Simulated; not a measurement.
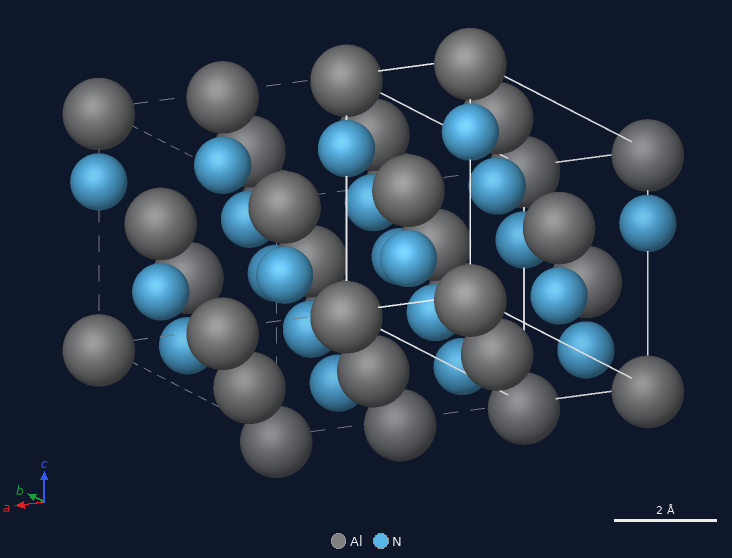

The image is a spheres-only drawing of a crystal, viewed from a general direction. The picture spans 3×1×1 cells, one conventional unit cell being drawn with solid lines.

AlN, space group Fmm2 (No. 42), a = 2.74 Å, b = 7.68 Å, c = 4.82 Å, α = 90.00°, β = 90.00°, γ = 90.00°.

Theory: DFT PBE, scalar-relativistic, plane waves, PAW. Numerical settings: a plane-wave cutoff of 420 eV, k-points about 0.28 Å⁻¹ apart, Gaussian smearing of 0.02 eV, no spin polarisation.

**What is the electronic character?**

A semiconductor at this level, with a gap of 2.55 eV on the k-mesh (the true edges may lie between mesh points, so the gap can be somewhat smaller).

**State the hydrostatic pressure.**

The computed pressure is 101.3 GPa (compressed: it would expand). The stress isn't hydrostatic: its largest component is 243.0 GPa in size.

The initial geometry was a structure listed in the Materials Project, with elements exchanged, so it need not be a known form of the compound. The cell was then strained or its atoms displaced on purpose. A calculation with the program used it as input.

At this level of theory the cell isn't at rest (compressed, at 101 GPa and forces up to 21.7 eV/Å), so its distances can differ from those at equilibrium, the more so the softer the solid.

Timing: the PBE single point behind this (2 atoms in its input) took 2.6 s of wall time on one thread (processor not recorded). Launch command: `dft run input.yaml --threads 1 --pin off --max-ram 1331MiB --backend cpu --events-out ev --progress --plain --runs-dir out`. The program was a development build.
